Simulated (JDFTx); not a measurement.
# A series of single points on Sn2Pt

System: Sn2Pt (Fm-3m, 3 atoms in the cell).
Method: Kohn-Sham DFT of a periodic cell, PBEsol, PseudoDojo-SR-PBEsol-0.4.1-standard, no spin polarisation (JDFTx 1.7.0 (patched build)).

The 7 runs differ only in the geometry, by an even scaling of the cell at fixed fractional positions. The structure derives from an entry of the Crystallography Open Database.

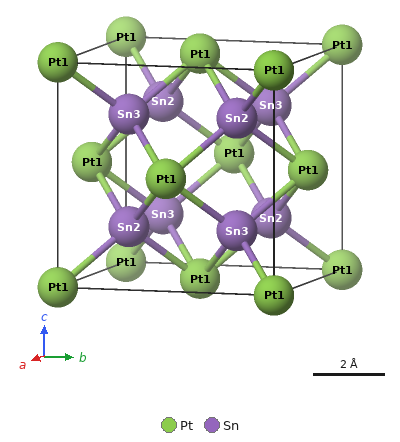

Figure 1. The structure of run 4 (ball-and-stick view of the cell 4 times as large as that of the calculation, set on its symmetry axes, seen slightly off an axis; atoms are numbered from 1 in the order of the input). An atom can appear more than once, as a periodic image.

### Input of run 4
```
lattice \
    0.0000000000     6.0707451754     6.0707451754 \
    6.0707451754     0.0000000000     6.0707451754 \
    6.0707451754     6.0707451754     0.0000000000
coords-type Lattice
ion Pt     0.0000000000     0.0000000000     0.0000000000 1
ion Sn     0.7500000000     0.7500000000     0.7500000000 1
ion Sn     0.2500000000     0.2500000000     0.2500000000 1

ion-species pseudo/Pt.upf
ion-species pseudo/Sn.upf
elec-cutoff 42 336
elec-ex-corr gga-PBEsol
kpoint-folding 7 7 7
elec-smearing Fermi 0.0018374661
elec-n-bands 31
electronic-SCF nIterations 100 energyDiffThreshold 1e-09
electronic-minimize nIterations 30 energyDiffThreshold 1e-7
forces-output-coords Cartesian

dump-name run.$VAR
dump End Ecomponents EigStats BandEigs Kpoints Forces Stress ElecDensity Dtot KEdensity
```

Command:
```bash
jdftx -c 1 -i Sn2Pt.in -o Sn2Pt.out
```

Lattice vectors (Å) and fractional positions of run 4:
```
   0.000000    3.212500    3.212500
   3.212500    0.000000    3.212500
   3.212500    3.212500    0.000000
Pt  0.000000  0.000000  0.000000
Sn  0.750000  0.750000  0.750000
Sn  0.250000  0.250000  0.250000
```

Run 2 differs from it as follows:
```diff
-    0.0000000000     6.0707451754     6.0707451754 \
-    6.0707451754     0.0000000000     6.0707451754 \
-    6.0707451754     6.0707451754     0.0000000000
+    0.0000000000     5.9886980206     5.9886980206 \
+    5.9886980206     0.0000000000     5.9886980206 \
+    5.9886980206     5.9886980206     0.0000000000
```

### Results, with one run withheld

| run | volume per atom (Å³) | free energy per atom, from the lowest run given (meV) | pressure (GPa) |
| --- | --- | --- | --- |
| 1 | 20.776 | 52.67 | 10.59 |
| 2 | 21.218 | ? | ? |
| 3 | 21.660 | 11.39 | 4.56 |
| 4 | 22.102 | 2.37 | 2.00 |
| 5 | 22.544 | 0.00 | −0.27 |
| 6 | 22.986 | 3.53 | −2.28 |
| 7 | 23.428 | 12.28 | −4.05 |

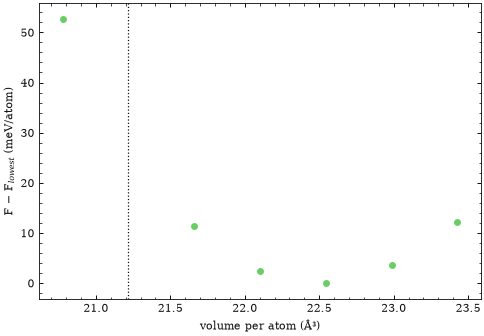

Figure 2. Free energy per atom of the runs given; the dotted line marks run 2.

Estimate the energy of run 2 from the others.

A cubic polynomial in V^(−2/3) (the Birch–Murnaghan form), fitted to the 6 runs given, misses them by at most 0.01 meV per atom. With x = V^(−2/3) − 0.12652 Å⁻², it reads F = 1.1206 + 2269.9 x + 1.1168e+06 x² + 4.1775e+06 x³ (meV per atom). At run 2 it gives 27.84 meV per atom, and the run itself gives 27.87. The slope of the fit gives a pressure −dF/dV of 7.42 GPa there, and the run prints 7.41 GPa. The fit has its minimum at 22.493 Å³ per atom, where V d²F/dV² gives 110 GPa: the bulk modulus at this level, since symmetry fixes the shape and the positions.

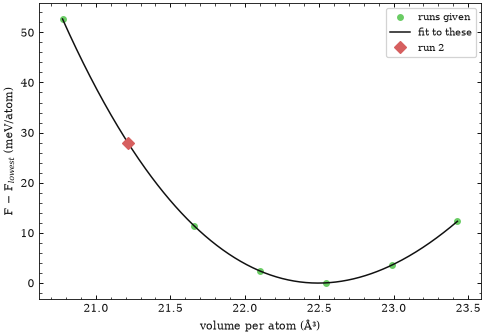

Figure 3. The fit and the withheld run.

### Some lines of the output (run 2)
```
[...]
unit cell volume = 429.563
     Etot =     -256.7218398260763479
        F =     -256.7221908749390309
	HOMO-LUMO gap: +0.004459
	Optical gap  : +0.018944 at state 2 ( [ +0.000000 +0.000000 +0.285714 ] spin 0 )
```

Notes: Spin–orbit coupling is left out, which matters for Pt.

Cost: 7 timed runs behind this (PBEsol equation of state; inputs of 3 atoms) needed 1.8 to 2.5 min of wall time each (median 2 min), on one thread of Intel Xeon 6975P-C (Granite Rapids). The hosts were shared with other jobs.
